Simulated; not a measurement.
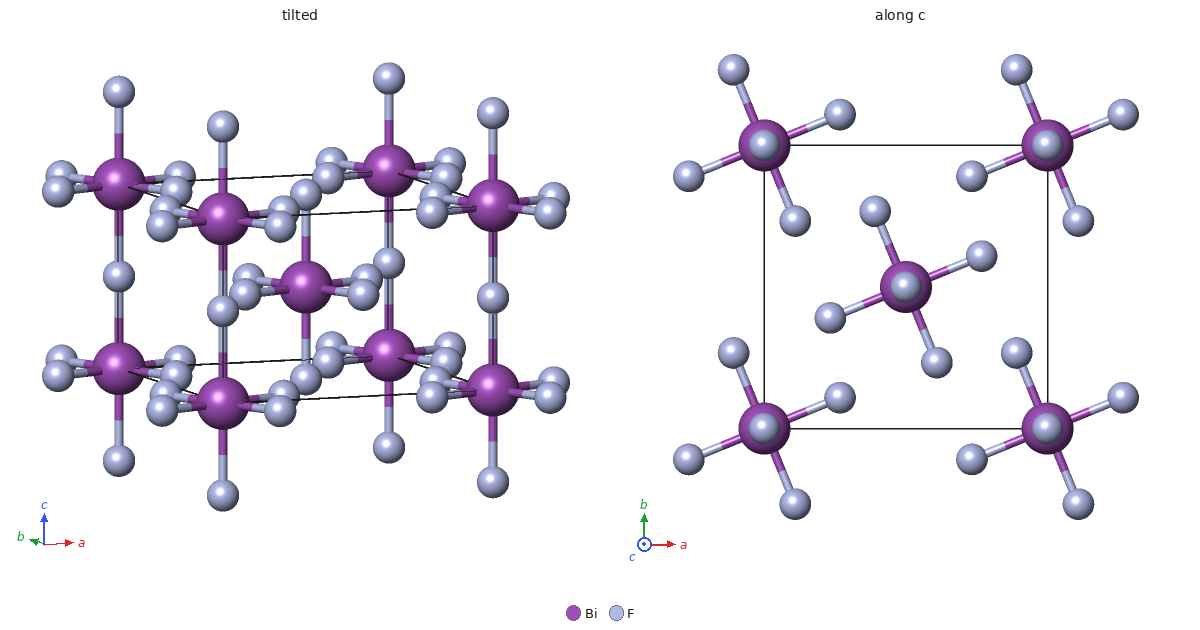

Ball-and-stick representation of a periodic structure, projected slightly off an axis and along the c axis. Atoms at the boundary of the conventional unit cell (the box) are drawn once for each face, edge or corner they touch. Some neighbours outside the box are added.

The composition is BiF$_{5}$.

**How many neighbours does Bi have, and of what kind?**

Each Bi has six F in a distorted octahedral arrangement.

**Is the bonded network molecular, chain-like, layered or three-dimensional?**

The bonds build BiF5 chains along [001].

The structure was taken from a structure as deposited in the Crystallography Open Database. Earlier steps of the study may have refined or changed the cell and positions. An electronic-structure calculation with the program was run on it.

At this level of theory the cell isn't at rest (compressed, at 11 GPa and force components up to 1.9 eV/Å), so its distances can differ from those at equilibrium, the more so the softer the solid.

Cost: the PBEsol single point behind this (6 atoms in its input) needed 2 s on 4 threads of Arm Neoverse V1, with a peak memory of 0.42 GiB. The host was shared, so the time is rough. The program was a development build.
